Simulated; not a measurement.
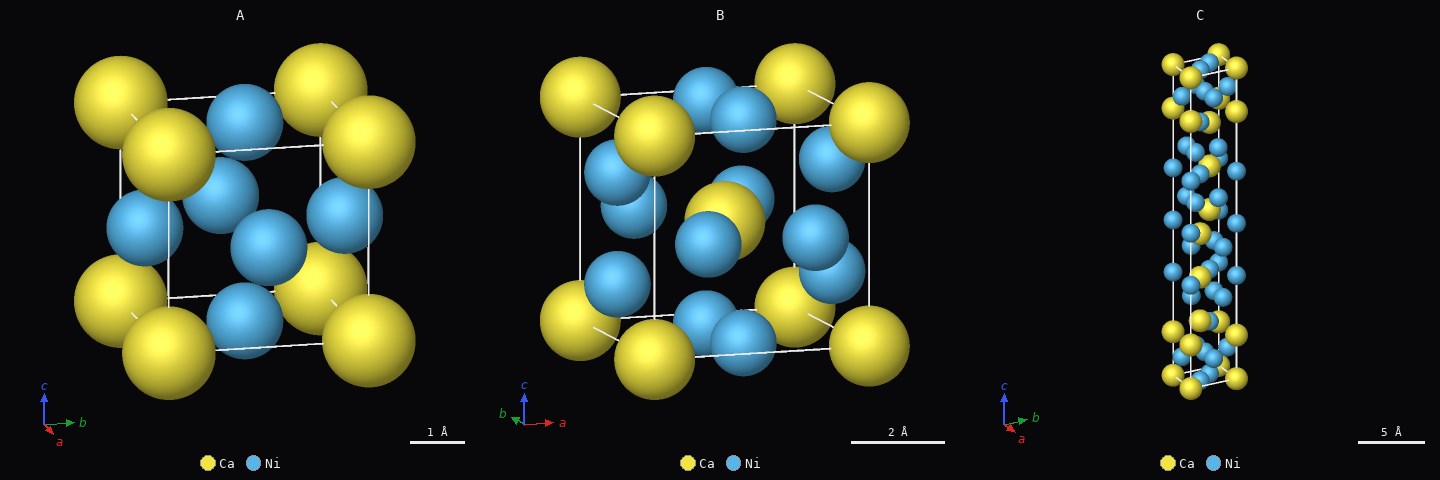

Three structures of CaNi3, each relaxed to rest (conventional cells in solid outline, small ones repeated, each panel with its own scale). Method: DFT PBE, scalar-relativistic, plane waves, PAW, with collinear spins.

> Name the structure in each panel.

A: Cu₃Au (L1₂) type, Pm-3m; B: Cr₃Si (A15) type, Pm-3n; C: 36 atoms a cell on a rhombohedral (trigonal R) lattice, R-3m.

> Which of these is lowest in energy, and how far above it do the others lie?

C, then A (+349 meV/atom) and B (+511 meV/atom), energies at zero smearing.

> Collect the results in a table.

| panel | structure | E − E(lowest) (meV/atom) | volume (Å³/atom) | gap (eV) |
| --- | --- | --- | --- | --- |
| C | R-3m | 0 | 14.6 | metal |
| A | Pm-3m | 349 | 14.3 | metal |
| B | Pm-3n | 511 | 14.9 | metal |

Some of these may be structure types tried for this composition rather than known phases, and the most stable form need not be among them. Gaps are taken on the k-mesh, the band path or extra points of each run.

Run times: 3 timed runs behind this (PBE cell relaxation; inputs of 4 to 12 atoms) took 96 s to 24 min of wall time each, on 1 to 4 threads of Intel Xeon Platinum 8259CL (Skylake/Cascade Lake) or Intel Xeon Platinum 8488C (Sapphire Rapids). The hosts were shared, so the times are rough. The program was a development build.
